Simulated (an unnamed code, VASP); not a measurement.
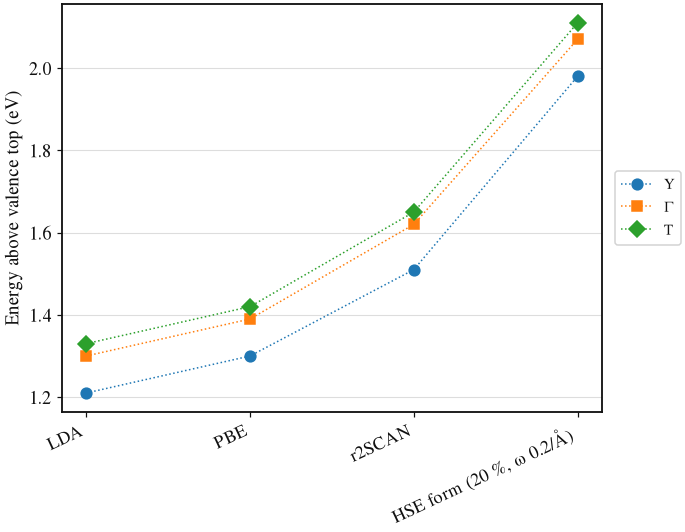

Lowest conduction level at each named k point, counted from the valence-band top at R, by several methods on one cell of I, space group Cmce (No. 64), 4 atoms in the primitive cell; a = 4.35 Å, b = 4.35 Å, c = 9.79 Å, α = 90.00°, β = 90.00°, γ = 66.76°. All runs are without spin-orbit coupling and carry no moments. In reduced coordinates of the cell that was run, Y is (−0.5, −0.5, 0), T is (−0.5, −0.5, −0.5) and R is (0, −0.5, −0.5).

| method | program | Y (eV) | Γ (eV) | T (eV) |
| --- | --- | --- | --- | --- |
| LDA | VASP | 1.21 | 1.30 | 1.33 |
| PBE | unnamed code | 1.30 | 1.39 | 1.42 |
| r2SCAN | VASP | 1.51 | 1.62 | 1.65 |
| HSE form (20 %, ω 0.2/Å) | unnamed code | 1.98 | 2.07 | 2.11 |

Q: What does PBE0 give? It was run as: PBE0, unnamed-code PAW, 6×6×2 k mesh, 420 eV cutoff, Fermi-Dirac smearing of 0.05 eV (unnamed code).

A: Exact exchange opens the gap over the semilocal values shown, the highest of which is 1.51 eV (r2SCAN) at Y. PBE0 gives 2.84 eV at Y, 2.92 eV at Γ and 2.96 eV at T, which is +1.54 eV from PBE at Y.

Q: Does PBE0 shift these levels rigidly from PBE?

A: The shifts are +1.54 eV at Y, +1.53 eV at Γ and +1.54 eV at T, and at points that aren't plotted +1.57 eV (Z), +1.55 eV (S) and +1.57 eV (R): over the named points that both runs hold, a spread of 0.04 eV on a mean of 1.55 eV, so one shift describes them well.

Q: How do the methods rank at Y?

A: From low to high: LDA 1.21, PBE 1.30, r2SCAN 1.51, HSE form (20 %, ω 0.2/Å) 1.98, PBE0 2.84 eV. Too close to rank are LDA against PBE (different programs, potentials, meshes and cutoffs).

Settings. LDA: VASP PAW LDA potentials, release 64 (I), 8×8×4 k mesh, 520 eV cutoff, Gaussian smearing of 0.02 eV (VASP 6.6.1). PBE: unnamed-code PAW, 4×4×2 k mesh, 420 eV cutoff, Fermi-Dirac smearing of 0.05 eV (unnamed code). r2SCAN: VASP PAW PBE potentials, release 64 (I), 8×8×4 k mesh, 520 eV cutoff, Gaussian smearing of 0.02 eV (VASP 6.6.1). HSE form (20 %, ω 0.2/Å): unnamed-code PAW, 4×4×2 k mesh, 420 eV cutoff, Fermi-Dirac smearing of 0.05 eV (unnamed code).

These are five of the 29 methods that were run on this cell. The runs come from different programs and meshes, which adds differences of its own. Spin-orbit coupling is left out, which matters for I. LDA, GGA and most meta-GGA functionals understate gaps. r2SCAN, HSE form (20 %, ω 0.2/Å) and PBE0: the PAW data sets were made with another functional. HSE form (20 %, ω 0.2/Å) and PBE0: the k mesh is thin for exact exchange. In reduced coordinates of the cell that was run, Z is (0, 0, −0.5), S is (0, −0.5, 0) and R is (0, −0.5, −0.5).

Wall times: PBE single point in the unnamed code, 4.2 s on 2 threads; PBE0 band structure in the unnamed code, 1.9 min on one NVIDIA H100 GPU, with 2 threads. Each time covers all that its run computed. The hosts were shared with other jobs. The unnamed code was a development build.
